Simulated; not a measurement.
# ZrBr (R-3m): reference runs

How does ZrBr come out in PBE? The cell is run as given and disturbed.

All numbers are computed with an electronic-structure code; they aren't measurements. Logs are shortened: lines on timing, memory, paths and dates and some standing lists are left out, and cuts for length are marked.

## Step 1: Starting point

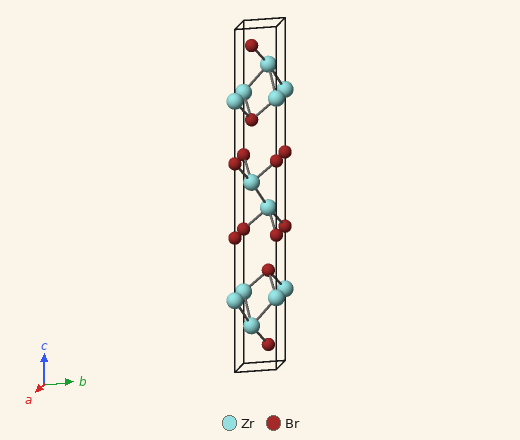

The structure, seen slightly off an axis (zirconium light teal, bromine red).

## Step 2: Single point, PBE

input.yaml reads:

```yaml
crystal:
  lattice:
    - [1.75155, 1.011257864, 9.357]
    - [-1.75155, 1.011257864, 9.357]
    - [0.0, -2.022515728, 9.357]
  atoms:
    - { symbol: Zr, position: [0.7908, 0.7908, 0.7908] }
    - { symbol: Zr, position: [0.2092, 0.2092, 0.2092] }
    - { symbol: Br, position: [0.6083, 0.6083, 0.6083] }
    - { symbol: Br, position: [0.3917, 0.3917, 0.3917] }
hamiltonian:
  xc: pbe
  pseudopotentials: { kind: paw }
kpoints:
  mp_grid: { grid: [9, 9, 9] }
scf:
  occupations: { method: fermi_dirac, width: 0.05 }
output:
  forces: true
  stress: true
  eigenvalues: true
  write_density: true
  write_potential: true
  elf: true
  volumetric_format: npy
```

Potentials or basis: built-in PAW.

Started as:

```console
$ dft run input.yaml --threads 2 --pin off --max-ram 5120MiB --backend cpu --events-out ev --progress --plain --runs-dir out
```

Output:

```text
Warning: RAYON_NUM_THREADS=2 ignored (pool sized by the plan → 2); use --threads N
basis.fft_grid_basis auto: the FFT boxes are laid along the combinations [[1, -1, 0], [0, 1, 0], [0, -1, 1]] of the cell's own vectors, 3.503, 9.573 and 3.503 Å long. The dense box has 24×64×24 points. Along the cell's own vectors, as sized, it would have 64×64×64, 7.11 times as many. Of the 12 symmetry operations that the crystal satisfies within crystal.symmetry.tolerance (time reversal apart; of a slab, those that keep its plane) the dense box along the cell's own vectors carries 12, and the one as laid loses 8 of those. basis.fft_grid_basis: typed keeps the cell's own vectors: state it where this run's energies or levels are differenced outside the engine with another run's, or held beside a run that keeps those vectors. Those combinations have planes normal to reciprocal vector 3, as the cell's own vectors have. Each planar average written beside output.write_density, output.write_potential has a row for each plane of the box: 24. The volumetric files lie along those combinations, not along the cell's own vectors: a cube or XSF file states them, and fields.json those of NumPy files.
Engine: dft, aarch64-unknown-linux-gnu
Pseudopotentials: kind: paw
Pseudopotential: Zr, paw, valence charge 12, recommended cutoff 420 eV (normal), Zr.paw
Pseudopotential: Br, paw, valence charge 7, recommended cutoff 420 eV (normal), Br.paw
Functional definition: PBE
  parameter kappa = 0.804
  parameter beta = 0.06672455060314922
  exchange = pbe_x(kappa = kappa, mu = beta*pi^2/3)
  correlation = pbe_c(beta = beta)
Crystal: 4 atoms, lattice volume = 99.443 Å³
Basis set: ecut = 420 eV, 1927 PW (Γ), FFT grids on a1−a2, a2, −a2+a3, exchange–correlation on 48×128×48 points (8 copies of the dense FFT grid, shifted against one another)
Bands: 23, of which v1, the nominal top of the filled ones, is band 19 counted from 1 (18 counted from 0)
Symmetry: 12 space group operations
Space group: R-3m (ITA 166), of the structure as read, at distance tolerance 4.6e-5 Å
k-points: 85 of 729
Non-local potential: Zr, projectors of the file, l = 0: 3, l = 1: 2, l = 2: 2, l = 3: 2
Non-local potential: Br, projectors of the file, l = 0: 2, l = 1: 2, l = 2: 2
PAW form: soft (Blöchl's): semilocal exchange-correlation on the pseudo side does not see the compensation charge
PAW one-centre angular grid: Zr, 590 points (default); XC on 64 Gauss nodes
PAW one-centre angular grid: Br, 110 points (default); XC on 64 Gauss nodes
Initial density: superposition of atomic densities (neutral atoms: chi_scale 0, normalization atom), corrected by the library's trained network
Initial wavefunctions: pseudopotential atomic-orbital guess
Functional: x = pbe(κ = 0.804, μ = 0.2195149727645171), c = pbe(β = 0.06672455060314922)
SCF iter   1: F=—  HF=-13938.020741 eV  |F-HF|=—  |Δ(HF+E_count)|=         —  Δρ=3.18e-3  dr2=3.76e-3  ethr=1.77e-3  ⟨swp⟩=6.1  Hψ=9684  notcnv=0
preconditioner: auto → LDOS  [metal: Δε(μ)=0.098 eV  Ē_g=7.652 eV  σ=0.050 eV  W_gap=0.44  n_scr=24 (ndim 8)  ℏωp=17.5 eV  f_vac=0.021  D(μ)=1.08/eV (n_scr^D=4)  β→1.0]
SCF iter   2: F=—  HF=-13938.026264 eV  |F-HF|=—  |Δ(HF+E_count)|=   5.52e-3  Δρ=5.61e-4  dr2=8.82e-4  ethr=9.89e-6  ⟨swp⟩=2.2  Hψ=4600  notcnv=0
SCF iter   3: F=—  HF=-13938.026465 eV  |F-HF|=—  |Δ(HF+E_count)|=   2.01e-4  Δρ=5.36e-4  dr2=1.87e-3  ethr=2.32e-6  ⟨swp⟩=2.5  Hψ=3157  notcnv=0
SCF iter   4: F=—  HF=-13938.026133 eV  |F-HF|=—  |Δ(HF+E_count)|=   3.32e-4  Δρ=7.56e-5  dr2=5.26e-6  ethr=2.32e-6  ⟨swp⟩=2.0  Hψ=2724  notcnv=0
SCF iter   5: F=—  HF=-13938.026128 eV  |F-HF|=—  |Δ(HF+E_count)|=   4.74e-6  Δρ=2.09e-5  dr2=4.47e-7  ethr=1.38e-8  ⟨swp⟩=2.1  Hψ=2919  notcnv=0
SCF iter   6: F=-13938.026128 eV  HF=-13938.026128 eV  |F-HF|=2.72e-8  |Δ(HF+E_count)|=   1.28e-7  Δρ=5.96e-6  dr2=1.72e-8  ethr=2.63e-10  ⟨swp⟩=11.6  Hψ=15781  notcnv=0
SCF 1 converged in 6 iterations: F = -13938.026128 eV  dr2 = 1.72e-8
SCF converged after 6 iterations
Free energy (F): -13938.026128 eV
Harris-Foulkes:  -13938.026128 eV  (|F-HF|=2.72e-8)
Internal energy: -13938.017337 eV  (E = F + TS)
E sigma→0 (E₀):  -13938.021733 eV
Entropy (-TS):   -0.008791 eV (-2.198 meV/atom)
Fermi energy:    10.393151 eV
--- Per-component energies (eV) ---
  E_band       = -274.165006
  E_kinetic    = 933.057340
  E_local      = -2467.991916  (includes V_loc(G=0)·N_el)
  E_nonlocal   = 300.406355
  E_hartree    = 866.965881
  E_xc         = -852.890662
  E_vxc        = -589.844737  (∫ρ·V_xc dr)
  E_paw        = -10401.241630  (= ΣΔE_a)
  E_vpaw       = -183.724893  (= ΣTr[D̂ρ^β])
  E_aug_tail   = 0.000048  (compensation charges beyond the density's cutoff)
  E_ewald      = -2316.322753
  E_smearing   = -0.008791  (= −TS)
  E_closure    = 0.000000  (closes the sum)
  Σ components = -13938.026128   (vs F -13938.026128, Δ=0.00e0)
--- Forces (eV/Å), atoms counted from 1 ---
  atom   1  Zr    -0.00000000     0.00000000     0.59393122
  atom   2  Zr     0.00000000    -0.00000000    -0.59393122
  atom   3  Br    -0.00000000    -0.00000000     0.28570997
  atom   4  Br     0.00000000     0.00000000    -0.28570997
  max |Σ_I F_I| component: 5.55e-17 eV/Å
--- Stress (GPa, compression-positive) ---
        2.160976      -0.000000       0.000000
       -0.000000       2.160976       0.000000
        0.000000       0.000000       2.644611
  P = ⅓ Tr σ = 2.3222 GPa (23.222 kbar)
--- Band table (eV; the first three rows and the last of 85) ---
  k-point 0: bands = ["-39.1534", "-39.0673", "-17.4883", "-17.0275", "-16.9995", "-16.9995", "-16.8931", "-16.8931", "-7.0933", "-6.8821", "3.4708", "4.7557", "6.6275", "6.6275", "6.7921", "6.7921", "7.7755", "8.9803", "10.6685", "10.6685", "10.9977", "11.2916", "11.2916"]
  k-point 1: bands = ["-39.1475", "-39.0660", "-17.4713", "-17.1027", "-17.0129", "-16.9686", "-16.9306", "-16.8980", "-7.0184", "-6.8222", "3.6340", "4.8463", "6.1021", "6.1751", "6.5315", "6.7126", "8.0357", "8.9175", "10.3248", "10.7090", "11.0924", "11.4172", "11.4452"]
  k-point 2: bands = ["-39.1317", "-39.0632", "-17.4310", "-17.2188", "-17.0457", "-17.0305", "-16.9540", "-16.9117", "-6.8212", "-6.6650", "4.0306", "4.9570", "5.0808", "5.1488", "6.3111", "6.4865", "8.3020", "8.8303", "9.7592", "10.9275", "10.9428", "11.7756", "11.8868"]
  k-point 84: bands = ["-39.1475", "-39.0660", "-17.4712", "-17.1028", "-17.0129", "-16.9687", "-16.9306", "-16.8980", "-6.9982", "-6.8436", "3.8717", "4.4431", "6.1329", "6.2326", "6.6129", "6.6257", "8.4539", "8.6522", "10.2965", "10.6985", "11.1613", "11.2092", "11.4976"]
```

rho_z.tsv:

```text
# z_ang	rho[e/angstrom^3]
# format = dft-planar-average/11
# lattice	1.751550000	1.011257864	9.357000000
# lattice	-1.751550000	1.011257864	9.357000000
# lattice	0.000000000	-2.022515728	9.357000000
# sites	4
# site	40	0.000000000	0.000000000	22.198546800
# site	40	0.000000000	0.000000000	5.872453200
# site	35	0.000000000	0.000000000	17.075589300
# site	35	0.000000000	0.000000000	10.995410700
0.000000	2.977853e-1
0.398879	3.081698e-1
0.797757	3.342637e-1
1.196636	3.655551e-1
1.595515	3.941261e-1
1.994393	4.169285e-1
[... 16 lines left out ...]
8.775331	3.342637e-1
9.174210	3.081698e-1
```

v_z.tsv:

```text
# z_ang	v_es[eV]	v_tot[eV]
# format = dft-planar-average/11
# xc	pbe
# density_cutoff_ev	1680
# datasets	Zr=:simpson_from_first_knot:soft	Br=:simpson_from_first_knot:soft
# lattice	1.751550000	1.011257864	9.357000000
# lattice	-1.751550000	1.011257864	9.357000000
# lattice	0.000000000	-2.022515728	9.357000000
# sites	4
# site	40	0.000000000	0.000000000	22.198546800
# site	40	0.000000000	0.000000000	5.872453200
# site	35	0.000000000	0.000000000	17.075589300
# site	35	0.000000000	0.000000000	10.995410700
0.000000	6.562738e0	-2.381271e0
0.398879	6.448672e0	-2.532093e0
0.797757	6.095369e0	-3.009590e0
1.196636	5.470640e0	-3.844142e0
1.595515	4.623328e0	-4.956905e0
1.994393	3.723742e0	-6.177859e0
[... 16 lines left out ...]
8.775331	6.095369e0	-3.009590e0
9.174210	6.448672e0	-2.532093e0
```

It took 7.4 s on 2 threads of Arm Neoverse V1, shared host; peak memory 0.46 GiB.

Results:

```
Free energy            : -13938.0261 eV
Pressure               : 2.3 GPa
Largest force          : 0.594 eV/Å
Band gap on the k mesh : none (metal or under the smearing width)
```

Forces on the atoms (eV/Å):
```
Zr   0.000  0.000  0.594
Zr   0.000  0.000 -0.594
Br   0.000  0.000  0.286
Br   0.000  0.000 -0.286
```

Stress tensor (GPa, compression positive):
```
2.16 0.00 0.00
0.00 2.16 0.00
0.00 0.00 2.64
```

Levels at points of the mesh, in eV from the Fermi level:
```csv
k point,band 15,band 16,band 17,band 18,band 19,band 20,band 21,band 22,band 23
"(0.00, 0.00, 0.00)",-3.60,-3.60,-2.62,-1.41,0.28,0.28,0.60,0.90,0.90
```

The maps below are laid out on the conventional cell.

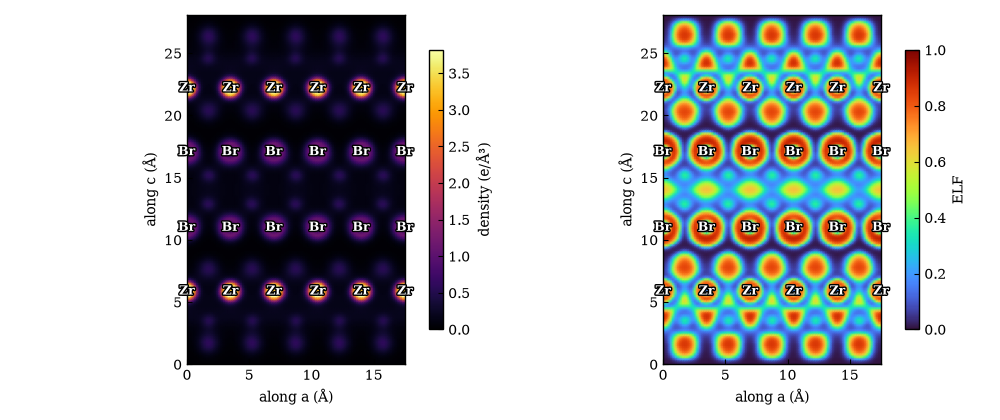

Density (left) and ELF (right) in the ac plane at y = 0.000 (fractional), which holds Zr and Br. Only atoms in the plane are labelled. Both are smooth pseudo-fields of the valence electrons: close to the nuclei they are not physical.

Maxima of ELF: 0.90 beside Br, off the lines to its neighbours, 0.9 Å from Br; 0.88 between the atoms, 2.0 Å from Zr; 0.87 in the shell around Br, 0.9 Å from Br.

## Step 3: Single point, PBE (atoms moved at random, drawn with an rms of 0.05 Å)

input.yaml reads:

```yaml
crystal:
  lattice:
    - [1.75155, 1.011257864, 9.357]
    - [-1.75155, 1.011257864, 9.357]
    - [0.0, -2.022515728, 9.357]
  atoms:
    - { symbol: Zr, position: [0.800307, 0.785318, 0.788202] }
    - { symbol: Zr, position: [0.203053, 0.201631, 0.217165] }
    - { symbol: Br, position: [0.620808, 0.60529, 0.596116] }
    - { symbol: Br, position: [0.386691, 0.398049, 0.392616] }
hamiltonian:
  xc: pbe
  pseudopotentials: { kind: paw }
kpoints:
  mp_grid: { grid: [9, 9, 9] }
scf:
  occupations: { method: fermi_dirac, width: 0.05 }
output:
  forces: true
  stress: true
  eigenvalues: true
```

Potentials or basis: built-in PAW.

Started as:

```console
$ dft run input.yaml --threads 2 --pin off --max-ram 5120MiB --backend cpu --events-out ev --progress --plain --runs-dir out
```

Output:

```text
Warning: RAYON_NUM_THREADS=2 ignored (pool sized by the plan → 2); use --threads N
basis.fft_grid_basis auto: the FFT boxes are laid along the combinations [[1, 0, -1], [0, 1, -1], [0, 0, 1]] of the cell's own vectors, 3.503, 3.503 and 9.573 Å long. The dense box has 24×24×64 points. Along the cell's own vectors, as sized, it would have 64×64×64, 7.11 times as many. basis.fft_grid_basis: typed keeps the cell's own vectors: state it where this run's energies or levels are differenced outside the engine with another run's, or held beside a run that keeps those vectors.
[... 6 set-up lines as earlier in the session ...]
[... 52 lines left out ...]
  atom   3  Br    -0.09363938    -0.21079631     0.13938432
  atom   4  Br     0.17897273     0.04471498    -0.40267636
  max |Σ_I F_I| component: 1.35e-4 eV/Å
--- Stress (GPa, compression-positive) ---
        2.627007       0.250908      -0.600592
        0.250908       2.306684      -0.415614
       -0.600592      -0.415613       4.105939
  P = ⅓ Tr σ = 3.0132 GPa (30.132 kbar)
--- Band table (eV; the first three rows and the last of 365) ---
  k-point 0: bands = ["-39.1564", "-39.0476", "-17.5172", "-17.0134", "-17.0037", "-16.9967", "-16.8846", "-16.8686", "-7.0736", "-6.8627", "3.4909", "4.7501", "6.5971", "6.6654", "6.8210", "6.8779", "7.7754", "8.8684", "10.5309", "10.6178", "11.0295", "11.1481", "11.2756"]
  k-point 1: bands = ["-39.1499", "-39.0467", "-17.5001", "-17.1085", "-17.0189", "-16.9501", "-16.9040", "-16.8860", "-6.9991", "-6.8018", "3.6554", "4.8397", "6.0992", "6.2725", "6.5248", "6.7390", "8.0280", "8.8161", "10.2611", "10.5990", "11.1152", "11.3031", "11.4222"]
  k-point 2: bands = ["-39.1326", "-39.0454", "-17.4603", "-17.2371", "-17.0545", "-17.0070", "-16.9197", "-16.8971", "-6.8041", "-6.6408", "4.0592", "4.9621", "5.0742", "5.2134", "6.3075", "6.5059", "8.2922", "8.7600", "9.7004", "10.8362", "10.9810", "11.7468", "11.8312"]
  k-point 364: bands = ["-39.0979", "-39.0448", "-17.4399", "-17.4215", "-17.1194", "-17.0762", "-16.9856", "-16.9144", "-6.4073", "-6.3119", "3.4259", "3.5820", "4.9113", "5.1761", "5.9864", "6.1197", "8.2156", "8.9712", "9.2518", "10.5795", "11.2433", "13.2868", "13.3606"]
```

It took 36 s on 2 threads of Arm Neoverse V1, shared host; peak memory 0.86 GiB.

What came out:

* Free energy: -13938.0204 eV
* Pressure: 3.0 GPa
* Largest force: 0.443 eV/Å
* Band gap on the k mesh: none (metal or under the smearing width)

Forces in eV/Å, atoms in the order of the input:
```
Zr  -0.228 -0.134  0.230
Zr   0.142  0.300  0.033
Br  -0.094 -0.211  0.139
Br   0.179  0.045 -0.403
```
